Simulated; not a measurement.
# Geometry relaxation of Al12Ga4CN16 (charge +2) (part 1 of 2)

Al12Ga4CN16 (defect cell, 33 atoms in the cell, total charge +2), computed with DFT PBE, scalar-relativistic, plane waves, PAW, no spin polarisation.

The structure derives from a Materials Project entry. It belongs to a series of runs on one base structure; here: C interstitial, charge +2, atoms relaxed at the host's cell.

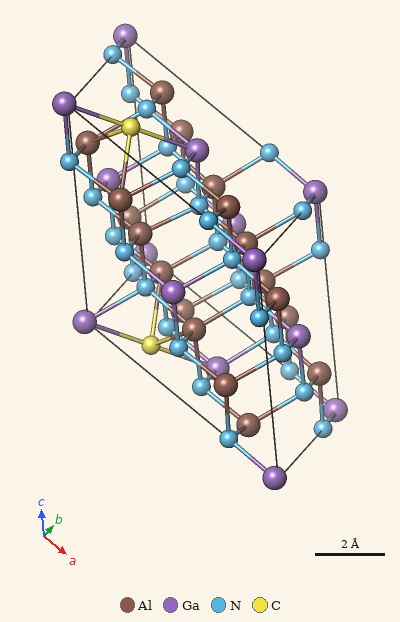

**Figure 1.** The input geometry (ball-and-stick view of the cell of the calculation, seen slightly off an axis). An atom can appear more than once, as a periodic image.

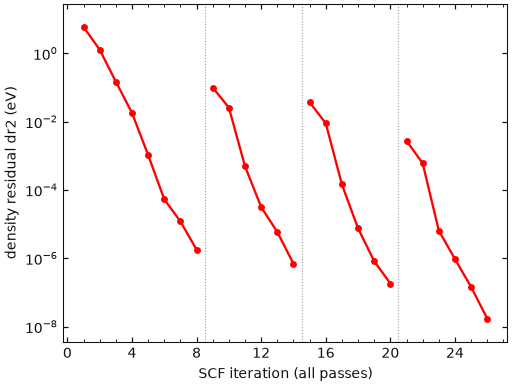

**Figure 2.** Convergence of the self-consistent field: density residual dr2 against the SCF iteration. The dotted lines part the SCF passes of the relaxation: geometry steps, rejected trials and re-solves on a re-selected basis. The passes take 8, 6, 6 and 6 iterations.

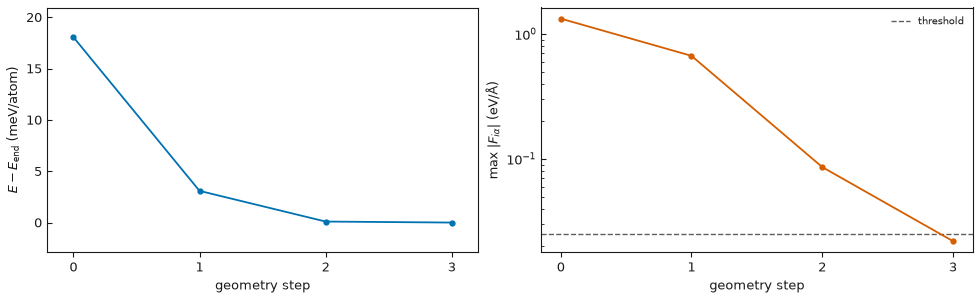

**Figure 3.** Progress of the relaxation, step by step (the first geometry is step 0 here and step 1 in the log).

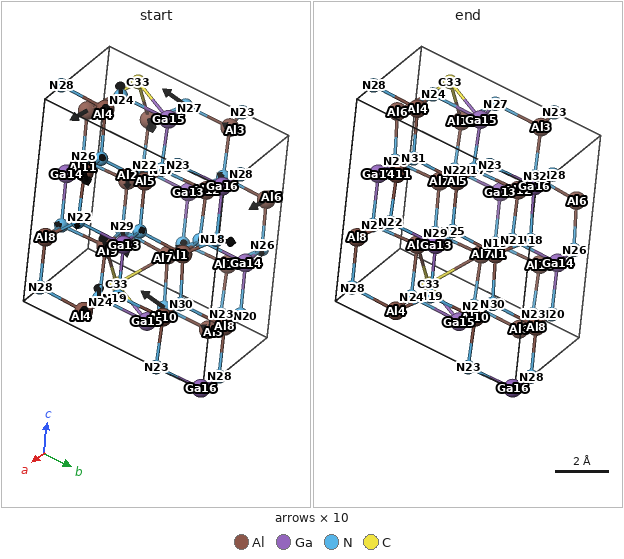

**Figure 4.** Before (left) and after (right) the relaxation, at one scale (ball-and-stick view of the cell of the calculation, seen slightly off an axis). The black arrows give the displacements, magnified 10 times. The energy falls by 18.1 meV per atom in 3 geometry steps. Largest force component: 1.3 eV/Å at the start, 0.022 eV/Å at the end. The largest moves, 0.11 Å, are those of N18, N24, N27 and N29. By element the largest moves are N 0.11 Å, Al 0.08 Å, Ga 0.01 Å. C stays in place. The cell stays as it was. Among the contacts that change: Al11–C33 2.252 → 2.332 Å, Al1–N18 1.893 → 1.962 Å, Ga15–N24 2.038 → 2.055 Å, Al11–N22 1.875 → 1.863 Å. Among the angles that change: N24–Al9–N29 114.5° → 105.5°, N24–Ga15–N27 110.0° → 103.2°, Al7–N29–Al9 106.9° → 113.5°. (Atoms are counted from 1 in the order of the input.)

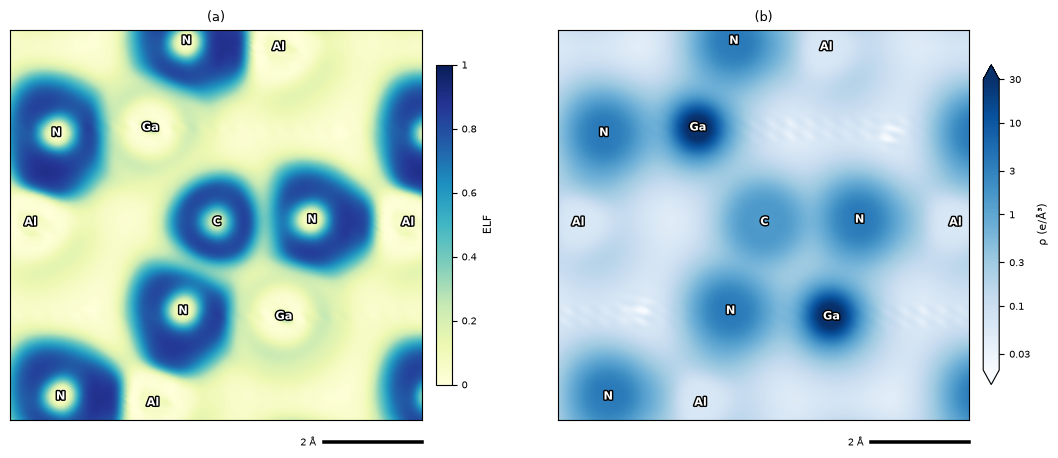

**Figure 5.** (a) electron localisation function; (b) valence electron density on the (11̄0) plane of the calculation cell. Atoms in the plane: Al, Ga, N and C. Ga–N (1.91 Å): ρ at the midpoint is about 0.82 e/Å³; the ELF is about 0.50 at the midpoint. Ga–C (2.36 Å): the density is about 0.3 e/Å³ at the midpoint; the ELF peaks at about 0.80 in the valence shell of C, 0.6 Å from its nucleus, and drops to about 0.15 between the two atoms. Al–N (1.96 Å): ρ is about 0.56 e/Å³ halfway; the ELF is about 0.85 at the midpoint. Ga–N (2.05 Å): the density is about 0.58 e/Å³ at the midpoint; the ELF is about 0.40 at the midpoint. Away from the nuclei the density in this plane falls to 0.004 e/Å³ at its lowest. The plotted fields are those of the smooth pseudo-waves, so they aren't physical inside the PAW spheres.

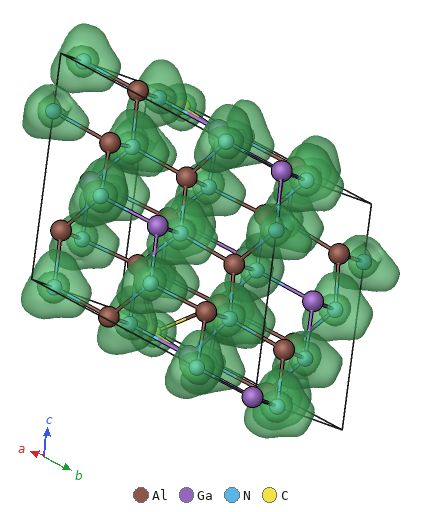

**Figure 6.** Isosurface of the electron localisation function at 0.75 (green), seen at an oblique angle. Only the valence region is drawn (cores and ρ < 0.01 e/Å³ removed). Sticks mark near contacts. The outline is the calculation cell. Along the contacts the grid gives the following. Al–N (1.86 Å): the ELF is about 0.90 at the midpoint. Ga–N (1.91 Å): the ELF is about 0.50 at the midpoint.

These pictures come from the run below.

### The input
```yaml
crystal:
  lattice:
    - [-4.4386454926, 4.4386454926, 4.4386454926]
    - [4.4386454926, -4.4386454926, 4.4386454926]
    - [4.4386454926, 4.4386454926, -4.4386454926]
  atoms:
    - { symbol: Al, position: [0.7376865875, 0.7376865875, 0.4890893933] }
    - { symbol: Al, position: [0.2485971942, 0.2485971942, 0.5109106067] }
    - { symbol: Al, position: [0.2514028058, 0.7623134125, 0.0] }
    - { symbol: Al, position: [0.7623134125, 0.2514028058, 0.0] }
    - { symbol: Al, position: [0.75, 0.497596591, 0.747596591] }
    - { symbol: Al, position: [0.25, -0.0037278838, 0.7462721162] }
    - { symbol: Al, position: [0.25, 0.5037278838, 0.2537278838] }
    - { symbol: Al, position: [0.75, 0.002403409, 0.252403409] }
    - { symbol: Al, position: [0.5037278838, 0.25, 0.2537278838] }
    - { symbol: Al, position: [0.002403409, 0.75, 0.252403409] }
    - { symbol: Al, position: [-0.0037278838, 0.25, 0.7462721162] }
    - { symbol: Al, position: [0.497596591, 0.75, 0.747596591] }
    - { symbol: Ga, position: [0.0, 0.5, 0.5] }
    - { symbol: Ga, position: [0.5, 0.0, 0.5] }
    - { symbol: Ga, position: [0.5143234944, 0.5143234944, 0.0] }
    - { symbol: Ga, position: [-0.0143234944, -0.0143234944, 0.0] }
    - { symbol: "N", position: [0.501653832, 0.501653832, 0.7418087622] }
    - { symbol: "N", position: [-0.0155744484, -0.0155744484, 0.7340922856] }
    - { symbol: "N", position: [1.002535284, 0.5008326392, 0.2457119397] }
    - { symbol: "N", position: [0.5008326392, 1.002535284, 0.2457119397] }
    - { symbol: "N", position: [0.497464716, 0.7431766556, 0.4982973552] }
    - { symbol: "N", position: [0.9991673608, 0.2448793004, 0.5017026448] }
    - { symbol: "N", position: [-0.001653832, 0.7401549302, 0.0] }
    - { symbol: "N", position: [0.5155744484, 0.249666734, 1.0] }
    - { symbol: "N", position: [0.7431766556, 0.497464716, 0.4982973552] }
    - { symbol: "N", position: [0.2448793004, 0.9991673608, 0.5017026448] }
    - { symbol: "N", position: [0.249666734, 0.5155744484, 1.0] }
    - { symbol: "N", position: [0.7401549302, -0.001653832, 0.0] }
    - { symbol: "N", position: [0.250333266, 0.250333266, 0.2659077144] }
    - { symbol: "N", position: [0.7598450698, 0.7598450698, 0.2581912378] }
    - { symbol: "N", position: [0.7568233444, 0.2551206996, 0.7542880603] }
    - { symbol: "N", position: [0.2551206996, 0.7568233444, 0.7542880603] }
    - { symbol: C, position: [0.25, 0.25, 0.0] }
  host:
    lattice:
      - [4.4386454926, 0.0, 0.0]
      - [0.0, 4.4386454926, 0.0]
      - [0.0, 0.0, 4.4386454926]
    atoms:
      - { symbol: Al, position: [0.5, 0.5, 0.0] }
      - { symbol: Al, position: [0.5, 0.0, 0.5] }
      - { symbol: Al, position: [0.0, 0.5, 0.5] }
      - { symbol: Ga, position: [0.0, 0.0, 0.0] }
      - { symbol: "N", position: [0.7440501726, 0.7440501726, 0.2559498274] }
      - { symbol: "N", position: [0.7440501726, 0.2559498274, 0.7440501726] }
      - { symbol: "N", position: [0.2559498274, 0.7440501726, 0.7440501726] }
      - { symbol: "N", position: [0.2559498274, 0.2559498274, 0.2559498274] }
total_charge: 2
basis:
  ecutwfc: 420
  xc_grid: 2
kpoints:
  mp_grid: { grid: [2, 2, 2], shift: [0.5, 0.5, 0.5] }
hamiltonian:
  xc: pbe
scf:
  occupations: { method: gaussian, width: 0.01 }
output:
  forces: true
  stress: false
  eigenvalues: true
  charged_corrections:
    defect_position: [0.25, 0.25, 0.0]
    epsilon: [[9.1199, 0.0, 0.0], [0.0, 9.1199, 0.0], [0.0, 0.0, 9.1199]]
  write_density: true
  write_potential: true
  elf: true
  volumetric_format: npy
relax:
  adjacent_minimum: "off"
  f_tol: 0.025
  max_steps: 45
```

Launched with:
```bash
dft run input.yaml --threads 4 --pin off --max-ram 10240MiB --backend cpu --events-out ev --progress --plain --runs-dir out
```

### What the program printed
```
Engine: dft, aarch64-unknown-linux-gnu
Pseudopotentials: kind: paw
Pseudopotential: Al, paw, valence charge 3, recommended cutoff 420 eV (normal), Al.paw
Pseudopotential: Ga, paw, valence charge 13, recommended cutoff 420 eV (normal), Ga.paw
Pseudopotential: N, paw, valence charge 5, recommended cutoff 420 eV (normal), N.paw
Pseudopotential: C, paw, valence charge 4, recommended cutoff 420 eV (normal), C.paw
Functional definition: PBE
  parameter kappa = 0.804
  parameter beta = 0.06672455060314922
  exchange = pbe_x(kappa = kappa, mu = beta*pi^2/3)
  correlation = pbe_c(beta = beta)
Crystal: 33 atoms, lattice volume = 349.793 Å³
Basis set: ecut = 420 eV, 6819 PW (Γ), exchange–correlation on 108×108×108 points (8 copies of the dense FFT grid, shifted against one another)
Bands: 118, of which v1, the nominal top of the filled ones, is band 85 counted from 1 (84 counted from 0)
Symmetry: 8 space group operations
Space group: I-42m (ITA 121), of the structure as read, at distance tolerance 7.0e-5 Å
k-points: 3 of 8 (time reversal used)
Non-local potential: Al, projectors of the file, l = 0: 2, l = 1: 2, l = 2: 1
Non-local potential: Ga, projectors of the file, l = 0: 2, l = 1: 2, l = 2: 3, l = 3: 1
Non-local potential: N, projectors of the file, l = 0: 2, l = 1: 2, l = 2: 1
Non-local potential: C, projectors of the file, l = 0: 2, l = 1: 2, l = 2: 1
PAW form: soft (Blöchl's): semilocal exchange-correlation on the pseudo side does not see the compensation charge
PAW one-centre angular grid: Al, 110 points (default); XC on 64 Gauss nodes
PAW one-centre angular grid: Ga, 590 points (default); XC on 64 Gauss nodes
PAW one-centre angular grid: N, 110 points (default); XC on 64 Gauss nodes
PAW one-centre angular grid: C, 110 points (default); XC on 64 Gauss nodes
Initial density: superposition of atomic densities (neutral atoms scaled as one to the charged cell's electrons: chi_scale 0, normalization atom), corrected by the library's trained network
Initial wavefunctions: pseudopotential atomic-orbital guess
Functional: x = pbe(κ = 0.804, μ = 0.2195149727645171), c = pbe(β = 0.06672455060314922)
SCF iter   1: F=—  HF=-28023.769273 eV  |F-HF|=—  |Δ(HF+E_count)|=         —  Δρ=3.35e-2  dr2=5.90e0  ethr=1.77e-3  ⟨swp⟩=6.0  Hψ=1483  notcnv=0  defer=28
preconditioner: auto → Resta (q_TF=auto, 2.419 Å⁻¹)  ε∞=4.0  [insulator: Δε(μ)=1.823 eV  Ē_g=14.882 eV  σ=0.010 eV  W_gap=1.00  n_scr=78 (ndim 8)  ℏωp=25.9 eV  f_vac=0.000  D(μ)=0.00/eV (n_scr^D=0)  ε∞_Penn≈4.0]
SCF iter   2: F=—  HF=-28022.281928 eV  |F-HF|=—  |Δ(HF+E_count)|=    1.49e0  Δρ=1.18e-2  dr2=1.29e0  ethr=1.77e-3  ⟨swp⟩=3.0  Hψ=685  notcnv=0  defer=78
SCF iter   3: F=—  HF=-28021.903220 eV  |F-HF|=—  |Δ(HF+E_count)|=   3.79e-1  Δρ=4.94e-3  dr2=1.49e-1  ethr=7.57e-4  ⟨swp⟩=2.7  Hψ=545  notcnv=0  defer=78
SCF iter   4: F=—  HF=-28021.848614 eV  |F-HF|=—  |Δ(HF+E_count)|=   5.46e-2  Δρ=2.49e-3  dr2=1.81e-2  ethr=8.74e-5  ⟨swp⟩=3.0  Hψ=685  notcnv=0  defer=81
SCF iter   5: F=—  HF=-28021.847624 eV  |F-HF|=—  |Δ(HF+E_count)|=   9.90e-4  Δρ=4.52e-4  dr2=1.06e-3  ethr=1.06e-5  ⟨swp⟩=2.0  Hψ=534  notcnv=0  defer=81
SCF iter   6: F=—  HF=-28021.847066 eV  |F-HF|=—  |Δ(HF+E_count)|=   5.58e-4  Δρ=1.16e-4  dr2=5.33e-5  ethr=6.25e-7  ⟨swp⟩=2.0  Hψ=527  notcnv=0  defer=81
SCF iter   7: F=—  HF=-28021.847107 eV  |F-HF|=—  |Δ(HF+E_count)|=   4.14e-5  Δρ=7.65e-5  dr2=1.20e-5  ethr=9.19e-9  ⟨swp⟩=20.0  Hψ=3706  notcnv=0
SCF iter   8: F=-28021.847092 eV  HF=-28021.847094 eV  |F-HF|=2.03e-6  |Δ(HF+E_count)|=   1.29e-5  Δρ=2.39e-5  dr2=1.79e-6  ethr=7.07e-9  ⟨swp⟩=11.0  Hψ=2893  notcnv=0
SCF 1 converged in 8 iterations: F = -28021.847092 eV  dr2 = 1.79e-6
  greatest PAW one-centre occupation: 0.995 electrons in one spin orbital (limit 2), on the Ga atom at site 15 (counted from 0), in its partial waves of l = 2
relax step   1: F+E_penalty+E_count = -28021.84709239 eV  Δ(F+E_penalty+E_count) = +0.000e0 eV  max|allowed force component| = 1.328e0 eV/Å  Δτ_max = 0.0000 Å  (8 SCF iters, dr2 threshold 1.56e-5 eV, accepted)
Initial density: handed on by an earlier stage of this run
Initial wavefunctions: those handed on with the density
iter 1 solved again at ethr=5.86e-5 eV; its pass at ethr=3.10e-3 eV (dr2=9.96e-2 eV) is discarded
SCF iter   1: F=—  HF=-28022.367750 eV  |F-HF|=—  |Δ(HF+E_count)|=         —  Δρ=6.12e-3  dr2=1.00e-1  ethr=5.86e-5  ⟨swp⟩=2.0  Hψ=1121  notcnv=0  defer=78
preconditioner: auto → Resta (q_TF=auto, 2.419 Å⁻¹)  ε∞=4.3  [insulator: Δε(μ)=1.776 eV  Ē_g=14.235 eV  σ=0.010 eV  W_gap=1.00  n_scr=78 (ndim 8)  ℏωp=25.9 eV  f_vac=0.000  D(μ)=0.00/eV (n_scr^D=0)  ε∞_Penn≈4.3]
SCF iter   2: F=—  HF=-28022.346948 eV  |F-HF|=—  |Δ(HF+E_count)|=   2.08e-2  Δρ=3.04e-3  dr2=2.59e-2  ethr=5.86e-5  ⟨swp⟩=3.0  Hψ=547  notcnv=0  defer=78
SCF iter   3: F=—  HF=-28022.341165 eV  |F-HF|=—  |Δ(HF+E_count)|=   5.78e-3  Δρ=4.08e-4  dr2=4.94e-4  ethr=1.53e-5  ⟨swp⟩=2.3  Hψ=506  notcnv=0  defer=78
SCF iter   4: F=—  HF=-28022.341172 eV  |F-HF|=—  |Δ(HF+E_count)|=   7.53e-6  Δρ=1.24e-4  dr2=3.16e-5  ethr=2.90e-7  ⟨swp⟩=2.0  Hψ=494  notcnv=0  defer=78
iter 5 did not close the SCF: its close was put off for the readings that it lacked (scf_convergence_deferred on its scf_iter line)
SCF iter   5: F=-28022.341137 eV  HF=-28022.341148 eV  |F-HF|=1.18e-5  |Δ(HF+E_count)|=   2.39e-5  Δρ=5.20e-5  dr2=5.89e-6  ethr=1.86e-8  ⟨swp⟩=2.0  Hψ=525  notcnv=0  defer=78
SCF iter   6: F=-28022.341145 eV  HF=-28022.341145 eV  |F-HF|=1.47e-7  |Δ(HF+E_count)|=   3.60e-6  Δρ=1.55e-5  dr2=6.95e-7  ethr=3.46e-9  ⟨swp⟩=15.7  Hψ=2892  notcnv=0
SCF 2 converged in 6 iterations: F = -28022.341145 eV  dr2 = 6.95e-7
relax step   2: F+E_penalty+E_count = -28022.34114463 eV  Δ(F+E_penalty+E_count) = -4.941e-1 eV  max|allowed force component| = 6.689e-1 eV/Å  Δτ_max = 0.0675 Å  (6 SCF iters, dr2 threshold 1.00e-4 eV, accepted)
SCF iter   1: F=—  HF=-28022.450271 eV  |F-HF|=—  |Δ(HF+E_count)|=         —  Δρ=3.07e-3  dr2=3.69e-2  ethr=1.65e-4  ⟨swp⟩=4.0  Hψ=756  notcnv=0  defer=78
preconditioner: auto → Resta (q_TF=auto, 2.419 Å⁻¹)  ε∞=4.3  [insulator: Δε(μ)=1.735 eV  Ē_g=14.250 eV  σ=0.010 eV  W_gap=1.00  n_scr=78 (ndim 8)  ℏωp=25.9 eV  f_vac=0.000  D(μ)=0.00/eV (n_scr^D=0)  ε∞_Penn≈4.3]
SCF iter   2: F=—  HF=-28022.442014 eV  |F-HF|=—  |Δ(HF+E_count)|=   8.26e-3  Δρ=1.53e-3  dr2=9.00e-3  ethr=2.17e-5  ⟨swp⟩=2.0  Hψ=432  notcnv=0  defer=78
SCF iter   3: F=—  HF=-28022.439727 eV  |F-HF|=—  |Δ(HF+E_count)|=   2.29e-3  Δρ=2.29e-4  dr2=1.45e-4  ethr=5.30e-6  ⟨swp⟩=2.0  Hψ=444  notcnv=0  defer=78
iter 4 did not close the SCF: its close was put off for the readings that it lacked (scf_convergence_deferred on its scf_iter line)
SCF iter   4: F=-28022.439721 eV  HF=-28022.439725 eV  |F-HF|=3.64e-6  |Δ(HF+E_count)|=   1.75e-6  Δρ=4.86e-5  dr2=7.55e-6  ethr=8.50e-8  ⟨swp⟩=2.0  Hψ=528  notcnv=0  defer=78
iter 5 did not close the SCF: its close was put off for the readings that it lacked (scf_convergence_deferred on its scf_iter line)
SCF iter   5: F=-28022.439723 eV  HF=-28022.439725 eV  |F-HF|=1.83e-6  |Δ(HF+E_count)|=   1.98e-8  Δρ=1.87e-5  dr2=8.24e-7  ethr=4.44e-9  ⟨swp⟩=2.0  Hψ=531  notcnv=0  defer=78
SCF iter   6: F=-28022.439724 eV  HF=-28022.439724 eV  |F-HF|=1.40e-7  |Δ(HF+E_count)|=   5.84e-7  Δρ=8.27e-6  dr2=1.83e-7  ethr=4.84e-10  ⟨swp⟩=15.7  Hψ=2796  notcnv=0
SCF 3 converged in 6 iterations: F = -28022.439724 eV  dr2 = 1.83e-7
relax step   3: F+E_penalty+E_count = -28022.43972428 eV  Δ(F+E_penalty+E_count) = -9.858e-2 eV  max|allowed force component| = 8.611e-2 eV/Å  Δτ_max = 0.0442 Å  (6 SCF iters, dr2 threshold 2.80e-5 eV, accepted)
SCF iter   1: F=—  HF=-28022.443850 eV  |F-HF|=—  |Δ(HF+E_count)|=         —  Δρ=8.67e-4  dr2=2.74e-3  ethr=6.52e-6  ⟨swp⟩=3.0  Hψ=729  notcnv=0  defer=78
preconditioner: auto → Resta (q_TF=auto, 2.419 Å⁻¹)  ε∞=4.3  [insulator: Δε(μ)=1.731 eV  Ē_g=14.246 eV  σ=0.010 eV  W_gap=1.00  n_scr=78 (ndim 8)  ℏωp=25.9 eV  f_vac=0.000  D(μ)=0.00/eV (n_scr^D=0)  ε∞_Penn≈4.3]
SCF iter   2: F=—  HF=-28022.443282 eV  |F-HF|=—  |Δ(HF+E_count)|=   5.69e-4  Δρ=4.01e-4  dr2=6.07e-4  ethr=1.61e-6  ⟨swp⟩=1.3  Hψ=409  notcnv=0  defer=78
SCF iter   3: F=—  HF=-28022.443155 eV  |F-HF|=—  |Δ(HF+E_count)|=   1.26e-4  Δρ=4.13e-5  dr2=6.49e-6  ethr=3.57e-7  ⟨swp⟩=2.0  Hψ=517  notcnv=0  defer=78
SCF iter   4: F=—  HF=-28022.442957 eV  |F-HF|=—  |Δ(HF+E_count)|=   1.98e-4  Δρ=1.89e-5  dr2=9.51e-7  ethr=3.82e-9  ⟨swp⟩=2.0  Hψ=528  notcnv=0  defer=78
SCF iter   5: F=—  HF=-28022.442956 eV  |F-HF|=—  |Δ(HF+E_count)|=   7.76e-7  Δρ=6.19e-6  dr2=1.45e-7  ethr=5.60e-10  ⟨swp⟩=2.0  Hψ=524  notcnv=0  defer=78
SCF iter   6: F=-28022.442956 eV  HF=-28022.442956 eV  |F-HF|=9.97e-10  |Δ(HF+E_count)|=   5.25e-8  Δρ=1.76e-6  dr2=1.72e-8  ethr=5.88e-11  ⟨swp⟩=15.0  Hψ=2390  notcnv=0
SCF 4 converged in 6 iterations: F = -28022.442956 eV  dr2 = 1.72e-8
  greatest PAW one-centre occupation: 0.995 electrons in one spin orbital (limit 2), on the Ga atom at site 14 (counted from 0), in its partial waves of l = 2
relax step   4: F+E_penalty+E_count = -28022.44295632 eV  Δ(F+E_penalty+E_count) = -3.232e-3 eV  max|allowed force component| = 2.198e-2 eV/Å  Δτ_max = 0.0072 Å  (6 SCF iters, accepted)
SCF converged after 6 iterations
Free energy (F): -28022.442956 eV
Harris-Foulkes:  -28022.442956 eV  (|F-HF|=9.97e-10)
Internal energy: -28022.442956 eV  (E = F + TS)
E sigma→0 (E₀):  -28022.442956 eV
Fermi energy:    9.748792 eV
--- Per-component energies (eV) ---
  E_band       = 100.019443
  E_kinetic    = 2939.867471
  E_local      = -12377.524009  (includes V_loc(G=0)·N_el)
  E_nonlocal   = 2588.846702
  E_hartree    = 5419.112185
  E_xc         = -1761.668667
  E_vxc        = -1860.909018  (∫ρ·V_xc dr)
  E_paw        = -15716.099433  (= ΣΔE_a)
  E_vpaw       = -2028.486717  (= ΣTr[D̂ρ^β])
  E_aug_tail   = 0.001162  (compensation charges beyond the density's cutoff)
  E_ewald      = -9114.978367
  E_smearing   = -0.000000  (= −TS)
  E_closure    = 0.000000  (closes the sum)
  E_deformation_potential = 34.716354  (in the stress; not in F)
  Σ components = -28022.442956   (vs F -28022.442956, Δ=0.00e0)
```

Timing: the PBE relaxation behind this (33 atoms in its input) took 28 s of wall time on 4 threads of Arm Neoverse V1, with a peak memory of 0.94 GiB. The machine was shared with other jobs. The program was a development build.
